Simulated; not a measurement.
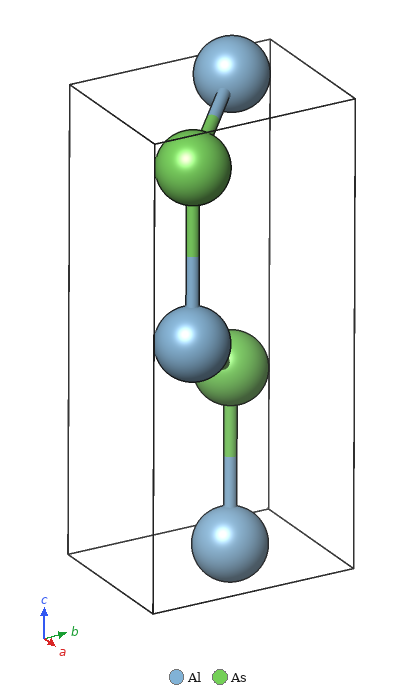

The image is a ball-and-stick drawing of a crystal, viewed slightly off an axis. The wireframe shows the unit cell.

Q: Determine the stoichiometry.

A: AlAs. The cell holds 2 Al, 2 As, counting shared atoms by their share.

Q: How do the bonded atoms link up through the crystal?

A: The bonds build a three-dimensional framework.

Q: Which ideal structure underlies this cell?

A: Strictly the space group is Cc (No. 9, within 0.01 Å). It is a distorted form of a primitive hexagonal structure, space group P6_3mc (No. 186) within 0.25 Å: wurtzite.

Starting structure: a structure listed in the Materials Project. The cell was then strained or its atoms displaced on purpose. A calculation with the program used it as input.

The PBEsol single point behind this (4 atoms in its input) took 21 s (wall time) on one thread of Intel Xeon Platinum 8375C (Ice Lake), with a peak memory of 0.55 GiB. The host was shared, and the program was a development build.
